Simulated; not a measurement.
# Run report: LiSn4S8, nudged elastic band (part 2 of 2)

The same run, continued: LiSn4S8 (defect cell, 13 atoms in the cell); DFT PBE, scalar-relativistic, plane waves, PAW, no spin polarisation; cutoff 420 eV, 2×2×2 k-mesh, Gaussian smearing of 0.02 eV. The structure derives from a Materials Project entry. It belongs to a series of runs on one base structure; here: climbing-image band for the jump of Li by 3.53 A.

Geometry of the input (Å; fractional positions):
```
0.0000  0.0000  -6.8277
7.4062  0.0000  0.0000
-3.7031  -6.4140  0.0000
Sn 0.0002  0.0003  0.4998
Sn 0.0000  0.4994  0.4996
Sn -0.0000  0.0000  0.0002
Sn -0.0003  0.5000  0.0004
S  0.7782  0.8386  0.1621
S  0.7782  0.3230  0.1616
S  0.7779  0.8384  0.6762
S  0.7840  0.3322  0.6659
S  0.2220  0.1612  0.3236
S  0.2159  0.6680  0.3347
S  0.2218  0.1607  0.8375
S  0.2218  0.6770  0.8381
Li 0.4995  -0.0102  -0.0137
```

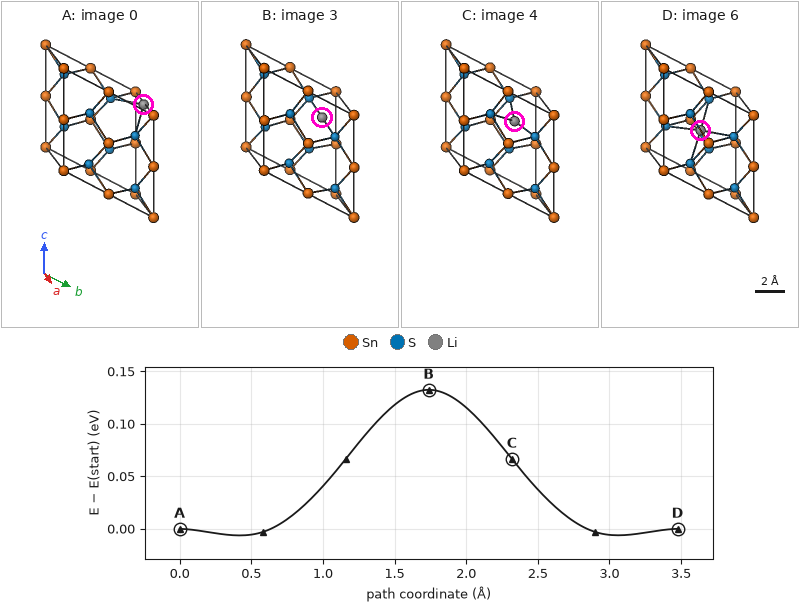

Images of the last band (counted from 0; ball-and-stick, simulation cell, seen slightly off an axis), with the moving atom and its periodic copies ringed, above the energy along the path; the line is a cubic interpolation that uses the forces. The highest image is number 3, 0.133 eV above the start and 0.133 eV above the end (the climbing image); start and end have the same energy. The path is 3.48 Å long, and Li13 moves most (3.53 Å). The band converged in 8 iterations.

```
SCF converged after 5 iterations
Free energy (F): -31523.929511 eV
Harris-Foulkes:  -31523.929511 eV  (|F-HF|=1.03e-8)
Internal energy: -31523.929511 eV  (E = F + TS)
E sigma→0 (E₀):  -31523.929511 eV
Fermi energy:    6.173283 eV
--- Per-component energies (eV) ---
  E_band       = -718.922357
  E_kinetic    = 1624.243365
  E_local      = -8175.519199  (includes V_loc(G=0)·N_el)
  E_nonlocal   = 72.615373
  E_hartree    = 4177.051118
  E_xc         = -2311.869994
  E_vxc        = -1091.135828  (∫ρ·V_xc dr)
  E_paw        = -21388.205640  (= ΣΔE_a)
  E_vpaw       = -1503.227762  (= ΣTr[D̂ρ^β])
  E_aug_tail   = 0.000026  (compensation charges beyond the density's cutoff)
  E_ewald      = -5522.244560
  E_smearing   = -0.000000  (= −TS)
  E_closure    = 0.000000  (closes the sum)
  Σ components = -31523.929511   (vs F -31523.929511, Δ=0.00e0)
--- Forces (eV/Å), atoms counted from 1 ---
  atom   1  Sn    -0.00748434     0.00054252     0.00034252
  atom   2  Sn    -0.00380386     0.00545982     0.00028003
  atom   3  Sn     0.00295162    -0.00574699     0.00033857
  atom   4  Sn     0.00381204     0.00715535     0.00091643
  atom   5  S     -0.00107871    -0.00147317     0.00059445
  atom   6  S     -0.00282497    -0.00029258    -0.00014595
  atom   7  S      0.00109563    -0.00213185    -0.00070969
  atom   8  S     -0.00076487    -0.00292421     0.00005380
  atom   9  S      0.00193995     0.00229796    -0.00016320
  atom  10  S      0.00260696    -0.00130709    -0.00087695
  atom  11  S      0.00113749     0.00010525    -0.00142718
  atom  12  S      0.00098037    -0.00232896     0.00016372
  atom  13  Li     0.00143301     0.00065901     0.00062039
  max |Σ_I F_I| component: 1.51e-5 eV/Å
--- Band table (eV; the first three rows and the last of 8) ---
  k-point 0: bands = ["-40.3256", "-16.1809", "-16.1556", "-16.1185", "-16.1122", "-16.0905", "-16.0683", "-16.0573", "-16.0562", "-16.0464", "-16.0428", "-15.8839", "-15.8625", "-15.8468", "-15.8180", "-15.8135", "-15.8034", "-15.8001", "-15.7965", "-15.7913", "-15.7639", "-8.6451", "-7.0363", "-7.0158", "-6.8646", "-6.7819", "-6.4165", "-6.3843", "-6.3279", "-2.0138", "-1.9696", "-1.8296", "-0.5206", "0.3778", "0.4187", "0.5604", "2.2876", "2.3279", "2.4295", "2.4358", "2.4913", "2.5430", "3.7087", "3.8704", "3.9502", "4.0382", "4.1353", "4.2189", "4.3089", "4.3406", "4.3762", "4.4765", "4.5537", "5.8254", "6.0943", "6.3670", "6.5276", "8.3594", "9.1032", "9.1443", "9.1809", "10.0091", "10.0482", "10.3503", "10.7594", "10.8442", "10.8631"]
  k-point 1: bands = ["-40.3256", "-16.1489", "-16.1413", "-16.1315", "-16.1266", "-16.0752", "-16.0689", "-16.0583", "-16.0554", "-16.0531", "-16.0519", "-15.8652", "-15.8647", "-15.8422", "-15.8414", "-15.8112", "-15.8108", "-15.7957", "-15.7952", "-15.7870", "-15.7866", "-8.0477", "-8.0015", "-7.0319", "-6.9629", "-6.6306", "-6.5667", "-6.2539", "-6.2352", "-1.8114", "-1.7530", "-0.8168", "-0.7284", "0.9211", "0.9600", "1.3723", "1.3962", "1.6053", "1.6576", "2.3784", "2.4799", "2.7501", "2.8902", "3.0789", "3.1235", "3.3484", "3.4045", "3.8432", "4.1710", "4.1814", "4.2007", "4.5307", "4.5509", "6.9054", "6.9473", "7.1787", "7.1942", "9.1055", "9.2064", "10.4480", "10.4848", "10.5645", "10.7235", "10.7813", "10.8679", "10.8760", "11.0320"]
  k-point 2: bands = ["-40.3256", "-16.1489", "-16.1413", "-16.1315", "-16.1266", "-16.0752", "-16.0689", "-16.0583", "-16.0554", "-16.0531", "-16.0519", "-15.8653", "-15.8647", "-15.8422", "-15.8414", "-15.8112", "-15.8108", "-15.7957", "-15.7952", "-15.7870", "-15.7866", "-8.0477", "-8.0015", "-7.0319", "-6.9629", "-6.6306", "-6.5667", "-6.2539", "-6.2352", "-1.8114", "-1.7530", "-0.8168", "-0.7284", "0.9211", "0.9600", "1.3723", "1.3962", "1.6054", "1.6576", "2.3784", "2.4800", "2.7501", "2.8903", "3.0789", "3.1234", "3.3484", "3.4045", "3.8432", "4.1710", "4.1813", "4.2007", "4.5307", "4.5509", "6.9054", "6.9473", "7.1787", "7.1942", "9.1055", "9.2064", "10.4480", "10.4848", "10.5645", "10.7236", "10.7813", "10.8679", "10.8760", "11.0320"]
  k-point 7: bands = ["-40.3256", "-16.1746", "-16.1509", "-16.1115", "-16.1105", "-16.0892", "-16.0647", "-16.0535", "-16.0514", "-16.0434", "-16.0428", "-15.8894", "-15.8727", "-15.8530", "-15.8217", "-15.8165", "-15.8047", "-15.8021", "-15.7987", "-15.7959", "-15.7642", "-8.1423", "-7.8173", "-7.0869", "-6.8969", "-6.7382", "-6.5059", "-6.3491", "-6.2603", "-1.8773", "-1.6078", "-0.7472", "-0.6793", "0.7628", "0.9556", "1.3292", "1.5815", "1.6026", "1.6216", "2.2591", "2.3643", "2.9364", "2.9823", "3.0428", "3.3533", "3.4190", "3.5238", "3.6961", "3.8562", "4.1623", "4.2427", "4.3749", "4.6275", "6.9761", "7.0229", "7.1508", "7.3324", "9.4957", "9.6306", "9.6397", "9.7707", "10.4517", "10.5354", "10.6287", "10.6442", "10.9303", "10.9583"]
this run last wrote the band of iteration 8 to [file]
--- NEB band (7 images, 8 band iterations, 299 SCF iterations) ---
  forward barrier  = 0.132528 eV
  backward barrier = 0.132528 eV
  lagrangian_above_aufbau_ev (what the smearing adds, to first order; not taken off the barriers): saddle image -0.000000 eV, end points -0.000006 and -0.000006 eV
  climbing image's point = of an order that was not read
  energies are F+E_penalty+E_count in eV, relative to image 0
  image     s (Å)  Δ vs image 0  max|band force component| (eV/Å)
      0    0.0000      0.000000                                 —
      1    0.5798     -0.003051                          1.454e-2
      2    1.1596      0.066621                          2.006e-2
  *   3    1.7393      0.132528                          7.481e-3
      4    2.3183      0.066759                          1.763e-2
      5    2.8973     -0.002849                          2.396e-2
      6    3.4762      0.000000                                 —
  climbing-image geometry (image 3):
  cell:  # Å, volume = 324.3398 Å³
    - [0.0, 0.0, -6.8276762004]
    - [7.406249828, 0.0, 0.0]
    - [-3.703124914, -6.4140004978, 0.0]
  atoms:
    - { symbol: Sn, position: [0.011181311123840777, 0.004750745990878741, 0.49548848547292285] }
    - { symbol: Sn, position: [7.609999596923144e-6, 0.49572321346750325, 0.4957453494585929] }
    - { symbol: Sn, position: [1.1927323832728438e-5, 0.004213862065129501, 0.0042416398393464085] }
    - { symbol: Sn, position: [-0.01115587747515495, 0.4954656027831795, 0.004773274504729934] }
    - { symbol: S, position: [0.7808798618262716, 0.8375906229751986, 0.16145828840714851] }
    - { symbol: S, position: [0.7751461949821166, 0.32762634449947925, 0.1724473913062168] }
    - { symbol: S, position: [0.7918172456824522, 0.8338346579463566, 0.6659794992685821] }
    - { symbol: S, position: [0.7809026883617055, 0.33855327710396876, 0.6624012768802608] }
    - { symbol: S, position: [0.22487685775364966, 0.17242397290119651, 0.32764614961848215] }
    - { symbol: S, position: [0.21912539271382875, 0.6623761126257203, 0.3385848261373234] }
    - { symbol: S, position: [0.21914780441057286, 0.16142622438471366, 0.8376144371907934] }
    - { symbol: S, position: [0.20820550471769972, 0.6659527450474805, 0.8338487788190752] }
    - { symbol: Li, position: [0.4998534785795881, -0.24993738179080507, -0.25022939690347484] }
```

**The last band as extended XYZ (Å, eV, eV/Å)**
```
13
Lattice="0.0000 0.0000 -6.8277 7.4062 0.0000 0.0000 -3.7031 -6.4140 0.0000" Properties=species:S:1:pos:R:3:forces:R:3 image=0 energy=-31524.06204
Sn   -1.8489   -3.2060   -0.0012   -0.0030   0.0058  -0.0033
Sn    1.8483   -3.2045   -0.0003    0.0028   0.0072  -0.0017
Sn   -0.0004   -0.0010    0.0003    0.0013  -0.0039   0.0086
Sn    3.7015   -0.0025    0.0019   -0.0016  -0.0091   0.0017
S     5.6104   -1.0399   -5.3130    0.0005   0.0060   0.0066
S     1.7938   -1.0363   -5.3133    0.0006   0.0032   0.0066
S     3.7051   -4.3374   -5.3114   -0.0020  -0.0094  -0.0017
S    -0.0053   -4.2713   -5.3531    0.0037  -0.0141  -0.0044
S    -0.0044   -2.0754   -1.5160    0.0011  -0.0006   0.0023
S     3.7081   -2.1467   -1.4743   -0.0025   0.0110   0.0053
S    -1.9112   -5.3714   -1.5143    0.0031  -0.0009  -0.0087
S     1.9100   -5.3759   -1.5142   -0.0039   0.0012  -0.0085
Li   -0.0250    0.0876   -3.4103   -0.0001   0.0035  -0.0028
13
Lattice="0.0000 0.0000 -6.8277 7.4062 0.0000 0.0000 -3.7031 -6.4140 0.0000" Properties=species:S:1:pos:R:3:forces:R:3 image=1 energy=-31524.06509
Sn   -1.8285   -3.2039   -0.0209   -0.0036   0.0076   0.0045
Sn    1.8351   -3.1889   -0.0030   -0.0067   0.0030  -0.0050
Sn    0.0007   -0.0117    0.0004   -0.0084  -0.0009   0.0128
Sn    3.6851   -0.0257    0.0173    0.0102  -0.0040   0.0104
S     5.6043   -1.0261   -5.3055    0.0030   0.0037  -0.0128
S     1.7997   -1.0837   -5.3126   -0.0034   0.0061  -0.0020
S     3.6673   -4.3019   -5.3322    0.0034  -0.0018   0.0010
S     0.0543   -4.2599   -5.3675   -0.0160  -0.0044   0.0037
S     0.0323   -2.1032   -1.5197   -0.0014   0.0063   0.0035
S     3.6524   -2.1817   -1.4666    0.0074   0.0090  -0.0074
S    -1.9234   -5.3708   -1.5257   -0.0164   0.0014  -0.0034
S     1.8865   -5.3300   -1.4996    0.0024   0.0053  -0.0077
Li   -0.2812    0.6116   -3.3853    0.0295  -0.0313   0.0024
13
Lattice="0.0000 0.0000 -6.8277 7.4062 0.0000 0.0000 -3.7031 -6.4140 0.0000" Properties=species:S:1:pos:R:3:forces:R:3 image=2 energy=-31523.99542
Sn   -1.8052   -3.1970   -0.0634   -0.0181   0.0149   0.0126
Sn    1.8316   -3.1836   -0.0029   -0.0183   0.0158  -0.0034
Sn    0.0055   -0.0221   -0.0012   -0.0122   0.0021   0.0101
Sn    3.6649   -0.0418    0.0591    0.0126   0.0132   0.0047
S     5.6046   -1.0335   -5.3153   -0.0102   0.0050  -0.0080
S     1.7929   -1.1050   -5.3014   -0.0141   0.0204  -0.0054
S     3.6861   -4.2688   -5.3821   -0.0101  -0.0031  -0.0017
S     0.0485   -4.2557   -5.3557   -0.0201  -0.0025  -0.0068
S     0.0527   -2.1089   -1.5317   -0.0083   0.0217   0.0001
S     3.6507   -2.1758   -1.4790    0.0010   0.0106  -0.0034
S    -1.9207   -5.3746   -1.5193   -0.0221   0.0105  -0.0145
S     1.8452   -5.3305   -1.4521   -0.0009   0.0106  -0.0048
Li   -0.5694    1.1261   -3.3776    0.1207  -0.1191   0.0206
13
Lattice="0.0000 0.0000 -6.8277 7.4062 0.0000 0.0000 -3.7031 -6.4140 0.0000" Properties=species:S:1:pos:R:3:forces:R:3 image=3 energy=-31523.92951
Sn   -1.7997   -3.1781   -0.0763   -0.0075   0.0005   0.0003
Sn    1.8356   -3.1797   -0.0001   -0.0038   0.0055   0.0003
Sn    0.0155   -0.0272   -0.0001    0.0030  -0.0057   0.0003
Sn    3.6519   -0.0306    0.0762    0.0038   0.0072   0.0009
S     5.6055   -1.0356   -5.3316   -0.0011  -0.0015   0.0006
S     1.7879   -1.1061   -5.2924   -0.0028  -0.0003  -0.0001
S     3.7094   -4.2716   -5.4063    0.0011  -0.0021  -0.0007
S     0.0545   -4.2486   -5.3318   -0.0008  -0.0029   0.0001
S     0.0637   -2.1015   -1.5354    0.0019   0.0023  -0.0002
S     3.6519   -2.1717   -1.4961    0.0026  -0.0013  -0.0009
S    -1.9062   -5.3725   -1.4963    0.0011   0.0001  -0.0014
S     1.8444   -5.3483   -1.4216    0.0010  -0.0023   0.0002
Li   -0.9245    1.6050   -3.4128    0.0014   0.0007   0.0006
13
Lattice="0.0000 0.0000 -6.8277 7.4062 0.0000 0.0000 -3.7031 -6.4140 0.0000" Properties=species:S:1:pos:R:3:forces:R:3 image=4 energy=-31523.99528
Sn   -1.8142   -3.1658   -0.0567   -0.0135  -0.0132  -0.0101
Sn    1.8449   -3.1839    0.0011    0.0184  -0.0119  -0.0096
Sn    0.0207   -0.0253    0.0027    0.0122  -0.0074   0.0030
Sn    3.6570   -0.0096    0.0608    0.0188  -0.0143  -0.0070
S     5.6053   -1.0314   -5.3481    0.0040  -0.0084  -0.0021
S     1.7999   -1.0991   -5.2960    0.0065  -0.0162  -0.0019
S     3.7074   -4.2909   -5.3766    0.0042  -0.0112   0.0076
S     0.0691   -4.2461   -5.3084    0.0210  -0.0136   0.0098
S     0.0585   -2.1039   -1.5266    0.0102  -0.0157   0.0068
S     3.6523   -2.1740   -1.5128    0.0125  -0.0070   0.0115
S    -1.8999   -5.3644   -1.4731    0.0154  -0.0010   0.0118
S     1.8695   -5.3510   -1.4451    0.0084  -0.0011  -0.0004
Li   -1.2782    2.0835   -3.4476   -0.1182   0.1210  -0.0194
13
Lattice="0.0000 0.0000 -6.8277 7.4062 0.0000 0.0000 -3.7031 -6.4140 0.0000" Properties=species:S:1:pos:R:3:forces:R:3 image=5 energy=-31524.06489
Sn   -1.8338   -3.1813   -0.0195   -0.0117  -0.0011  -0.0072
Sn    1.8500   -3.1958   -0.0006    0.0096  -0.0058  -0.0084
Sn    0.0156   -0.0186    0.0026    0.0032   0.0015   0.0043
Sn    3.6784   -0.0029    0.0221    0.0092  -0.0050  -0.0020
S     5.6041   -1.0270   -5.3615   -0.0037  -0.0053   0.0013
S     1.8176   -1.1035   -5.3069    0.0035  -0.0104  -0.0131
S     3.6697   -4.2920   -5.3273   -0.0094  -0.0011  -0.0082
S     0.0715   -4.2494   -5.3006    0.0124  -0.0035  -0.0115
S     0.0511   -2.1223   -1.5171    0.0061  -0.0105   0.0116
S     3.6510   -2.1811   -1.5244    0.0016  -0.0067   0.0232
S    -1.9054   -5.3625   -1.4611    0.0076   0.0051   0.0014
S     1.8863   -5.3218   -1.4969   -0.0007   0.0102   0.0115
Li   -1.5609    2.6012   -3.4368   -0.0277   0.0325  -0.0030
13
Lattice="0.0000 0.0000 -6.8277 7.4062 0.0000 0.0000 -3.7031 -6.4140 0.0000" Properties=species:S:1:pos:R:3:forces:R:3 image=6 energy=-31524.06204
Sn   -1.8499   -3.2045   -0.0019    0.0016   0.0091  -0.0017
Sn    1.8520   -3.2060   -0.0003   -0.0013   0.0039  -0.0086
Sn    0.0033   -0.0025    0.0003   -0.0028  -0.0072   0.0017
Sn    3.7005   -0.0010    0.0012    0.0030  -0.0058   0.0033
S     5.5497   -1.0603   -5.3534    0.0025  -0.0110  -0.0053
S     1.8560   -1.1316   -5.3117   -0.0011   0.0006  -0.0023
S     3.6447   -4.2451   -5.3135    0.0039  -0.0012   0.0085
S     0.0596   -4.2496   -5.3134   -0.0031   0.0009   0.0087
S     0.0578   -2.1707   -1.5144   -0.0006  -0.0032  -0.0066
S     3.6475   -2.1671   -1.5147   -0.0005  -0.0060  -0.0066
S    -1.8462   -5.3497   -1.4746   -0.0037   0.0141   0.0044
S     1.8496   -5.2836   -1.5163    0.0020   0.0094   0.0017
Li   -1.8266    3.1194   -3.4173    0.0001  -0.0035   0.0028
```

**Results in brief**

| quantity | value |
| --- | --- |
| outcome | converged |
| highest image above the start | 0.133 eV |
| highest image above the end | 0.133 eV |
| electrons treated | 107 |
| hardware | 4 threads of Arm Neoverse V1, 24 GiB of memory available, shared host |
| wall time | 2.5 min (CPU time 6.5 min) |
| peak memory | 1.6 GiB |

The cell holds an odd number of electrons but the run has no spin polarisation. The k-point mesh may be coarse for a cell of this size, so the results may not be converged. The order of the saddle point was not checked.
